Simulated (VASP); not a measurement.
Input

```
SYSTEM = MgS
ALGO = Normal
EDIFF = 1E-7
ENCUT = 520
GGA = PS
ISIF = 2
ISMEAR = 0
LASPH = .True.
LCHARG = .True.
LELF = .True.
LREAL = .False.
LVHAR = .True.
LWAVE = .False.
NBANDS = 11
NELM = 80
PREC = Accurate
SIGMA = 0.02
```

Command:

```sh
cat potpaw_PBE.64/Mg/POTCAR potpaw_PBE.64/S/POTCAR > POTCAR
mpirun -np 1 vasp_std > vasp.out
```

Below, planes, directions and counts refer to the conventional cell (a = 5.18 Å, b = 5.18 Å, c = 5.18 Å, α = 90.00°, β = 90.00°, γ = 90.00°).

Space group Fm-3m; a cell that goes back to a database of computed crystals (as listed there, or changed since), not necessarily the ambient phase.

The calculation used Kohn-Sham DFT of a periodic cell, PBEsol, VASP PAW PBE potentials, recommended in VASP 6.6.1.

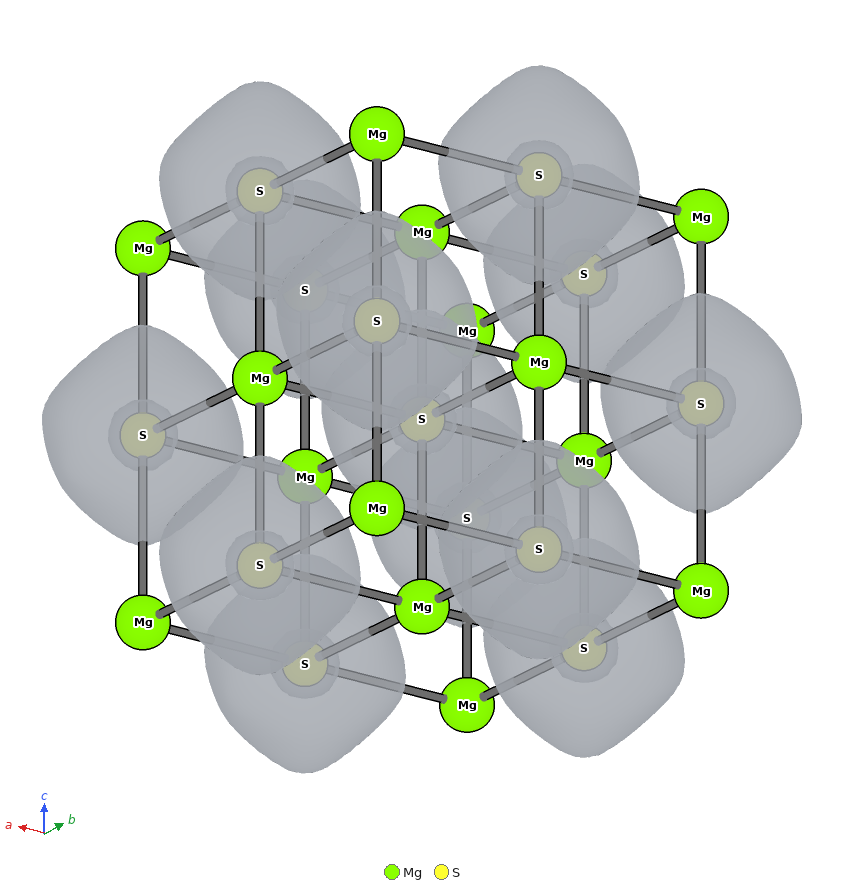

MgS. Isosurface of the ELF at 0.7 (grey), seen at an oblique angle. Core shells and regions of very low density are left out. Sticks mark near contacts.

Core electrons are frozen (PAW), and the valence fields are smoothed inside the atomic spheres.

> Where are the electrons localised?

The surface consists of four regions wrapped around S (the valence shell of each), counted in one cell of 8 atoms. Any copies at cell faces, edges or corners count once. Profiles from the grid: Mg–S (2.59 Å): the ELF peaks at about 0.90 in the valence shell of S, 0.9 Å from its nucleus, and falls to about 0.30 next to Mg (a largely ionic contact).

> Does the calculation make it a metal, or give it a gap?

It is gapped, with a Kohn–Sham gap of 2.7 eV on the k-point mesh (the band edges may lie off the mesh, which would make the gap smaller).

Time and hardware: the PBEsol single point behind this (2 atoms in its input) took 12 s on one MPI rank of Intel Xeon 6975P-C (Granite Rapids). The host was shared with other jobs, which can slow a run.
